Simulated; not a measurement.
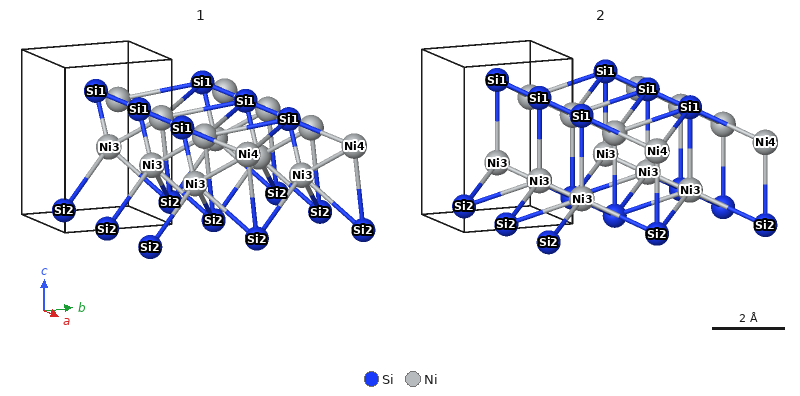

Two geometries of a crystal of SiNi (set up in P1), drawn at one scale. One is the start of a relaxation, the other its converged end. The picture is a ball-and-stick view of the cell of the calculation, repeated 3 × 2 × 1 with one cell outlined, seen slightly off an axis.

All numbers below come from an electronic-structure code, DFT PBE, scalar-relativistic, plane waves, PAW. Settings: plane-wave cutoff 420 eV; k-point mesh 12 × 10 × 8; occupations gaussian; smearing width 0.15 eV; no spin polarisation; cell and atoms relaxed; force threshold 0.01 eV/Å; at most 80 steps.

Q: Which geometry has the lower energy?

A: Structure 2 is the relaxed one. Case: all atoms moved at random, sigma 0.25 Å for each component; relaxed back. After 8 accepted moves (9 points after the start) the energy has fallen by 8.199 eV per cell of the calculation. Largest force component: 23 eV/Å at the start, 0.0006 eV/Å at the end. The pressure goes from 71.21 to −0.05 GPa. The SCF was repeated once at an unchanged geometry on a basis and grid sized afresh for the cell, which shifted the energy by less than 0.05 meV per cell of the calculation at most. The atom that moves furthest relative to the cell is Ni3 (0.64 Å along [−2 −1 −2]). By element the largest moves are Ni 0.64 Å, Si 0.42 Å. The drawn cell changes as follows: a 3.055 → 2.993 Å (−2.1 %), b 3.258 → 3.313 Å (+1.7 %), c 4.709 → 4.718 Å (+0.2 %); the volume changes by −0.2 %. Near-neighbour distances that change, for instance: Si1–Ni3 3.250 → 2.356 Å, Ni3–Ni4 1.864 → 2.685 Å, Si1–Ni3 (another image) 1.624 → 2.362 Å, Si2–Ni3 3.078 → 2.396 Å. New near contacts form, among them: Si1–Ni3 (3.25 → 2.36 Å), Si2–Ni3 (3.08 → 2.40 Å). Near contacts open, among them: Ni3–Ni4 (1.86 → 2.68 Å). Among the angles between lasting bonds that change: Si1–Ni3–Si2 144.5° → 111.3°, Si2–Ni3–Si2 110.0° → 137.4°, Ni3–Si2–Ni3 110.0° → 137.4°. The space group (tolerance 0.01 Å) goes from P1 (No. 1) to Pmmn (No. 59).

Limits of the set-up: an element that often carries a moment was run without spin polarisation.

The PBE cell relaxation behind this (4 atoms in its input) took 5.8 min of wall time on 2 threads of Arm Neoverse V1, with a peak memory of 0.75 GiB. Command: `dft run input.yaml --threads 2 --pin off --max-ram 5120MiB --backend cpu --events-out ev --progress --plain --runs-dir out`. The host was shared, and the program was a development build.
